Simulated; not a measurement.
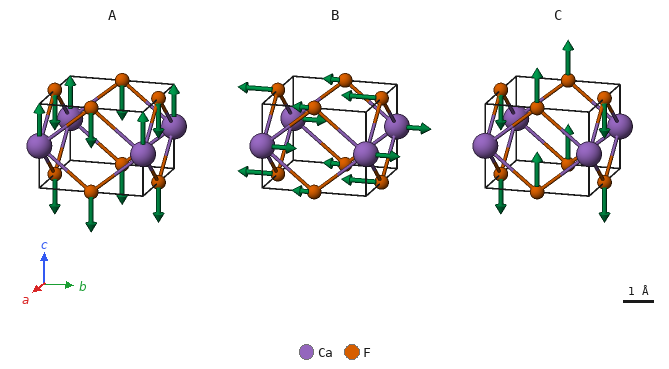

Modes of a crystal of CaF2, space group P4/mmm (No. 123), at the zone centre (one member of each degenerate set). Displacements are drawn as green arrows; their common scale and sign are arbitrary. A ball-and-stick model of the cell of the calculation, seen slightly off an axis.

Method: DFT r2SCAN, scalar-relativistic, plane waves, PAW.

Frequencies are those without the non-analytic (LO–TO) term.

Which are infrared-active and which Raman-active?

Answer. A is A₂u, infrared-active by symmetry (238 cm⁻¹). B is E_u, infrared-active by symmetry (208 cm⁻¹). C is B₂u, silent by symmetry (neither infrared- nor Raman-active) (65 cm⁻¹). The crystal has a centre of inversion, so no mode is both.

Run time: the r2SCAN phonon run behind this took 27 s on 2 threads of AMD EPYC 7R43 (Zen 3), with a peak memory of 1.1 GiB. The host was shared with other jobs. The program was a development build.
